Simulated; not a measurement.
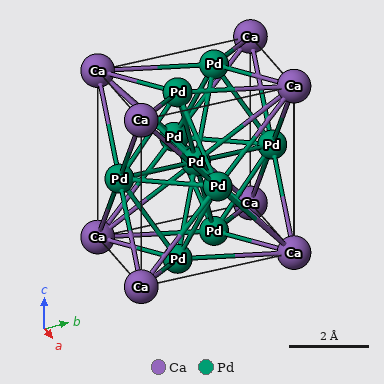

The image is a ball-and-stick drawing of a crystal, viewed slightly off an axis. Lines trace the edges of the conventional unit cell. Cell: a = 5.26 Å, b = 5.26 Å, c = 4.38 Å, α = 90.00°, β = 90.00°, γ = 120.00°.

The structure comes from a structure as deposited in the Crystallography Open Database. Earlier steps of the study, as a rule a relaxation of our own, may have changed the cell and positions, so they can lie some per cent off the listed ones. It was the input of a calculation with the program.

What structure is drawn here?

Answer. The material is CaPd₅. The structure has P6/mmm (No. 191) symmetry and a primitive hexagonal lattice. The structure type is CaCu₅ type. Atoms per cell: 6 (1 Ca, 5 Pd).

Electronic-structure method: DFT PBEsol, scalar-relativistic, plane waves, PAW. Parameters: plane-wave cutoff 420 eV, k-point mesh 12×12×8, Gaussian smearing of 0.1 eV, no spin polarisation.

Metal or not?

Answer. No gap: in this calculation bands cross the Fermi level.

What net charge does each kind of atom have (Bader)?

Answer. Ca +1.42 e; Pd -0.32 to -0.26 e.

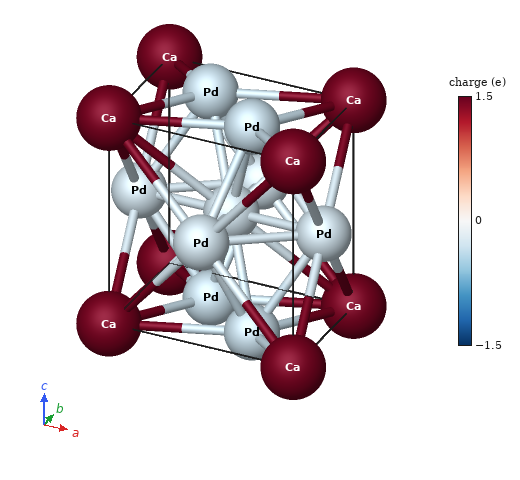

The atoms coloured by those charges. The run's cell of 6 atoms is drawn.

Has the structure come to rest?

Answer. Yes. All forces vanish to within 0.01 eV/Å. The pressure is 0.0 GPa, close to zero.

Timing: the PBEsol single point behind this (6 atoms in its input) needed 3.2 min (wall time) on one thread of Arm Neoverse V1, with a peak memory of 1.1 GiB. Launch command: `dft run input.yaml --threads 1 --pin off --max-ram 2560MiB --backend cpu --events-out ev --progress --plain --runs-dir out`. The host was shared, and the program was a development build.
